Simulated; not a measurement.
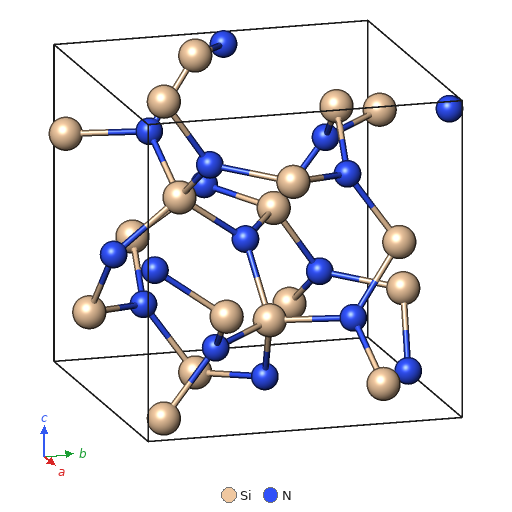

System: Si₃N₄, space group I-43d (No. 220). The picture shows the conventional cell.

Starting cell:
```
Si N
1.0
    -3.22750    3.22750    3.22750
     3.22750   -3.22750    3.22750
     3.22750    3.22750   -3.22750
Si N
6 8
Direct
  0.37500 0.25000 0.62500
  0.62500 0.37500 0.25000
  0.87500 0.12500 0.75000
  0.25000 0.62500 0.37500
  0.75000 0.87500 0.12500
  0.12500 0.75000 0.87500
  0.50000 0.00000 0.06155
  0.56155 0.50000 0.00000
  0.93845 0.93845 0.93845
  0.00000 0.56155 0.50000
  0.43845 0.43845 0.43845
  0.00000 0.06155 0.50000
  0.50000 0.00000 0.56155
  0.06155 0.50000 0.00000
```

Computed with an electronic-structure code: perturbation theory at the zone centre of a relaxed insulator, optical modes (intensities summed over a level), dielectric tensors and Born charges, a negative frequency is imaginary, spin-unpolarised plane waves. Level: PBEsol.

periodic directions 3; potentials PAW; wave cutoff 420 eV; k mesh 4×4×4.

What does the calculation give for the infrared spectrum of the zone-centre phonons?

The strongest infrared line is at 825.5 cm⁻¹, followed by 362.9 (10 % of it).

```tsv
frequency (cm⁻¹)	degeneracy	infrared ((debye/Å)²/amu)
272.8	3	0.922
321.1	1	0
321.9	2	0
350.5	3	0
362.9	3	40.6
475.6	3	0
543.8	1	0
620.9	1	0
649.1	3	0
676.2	3	0
825.5	3	399
826.7	2	0
859.6	3	0
879.9	3	5.92
906.9	3	0
920.0	2	0
```

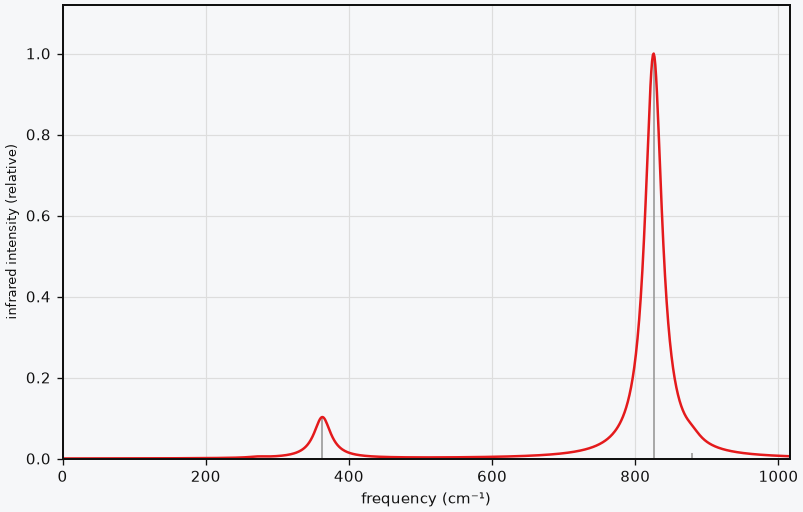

Lines are broadened by Lorentzians of 29 cm⁻¹ full width; the spectrum is scaled to its strongest line. These are zero-field (TO) frequencies; inactive modes don't show.

Caveats: empty bands loosely converged; reference bands not vouched for.

Cost: the PBEsol phonon run behind this needed 41 s (wall time) on one NVIDIA H100 GPU, with 2 threads of AMD EPYC 7R13 (Zen 3). The host was shared, and the program was a development build.
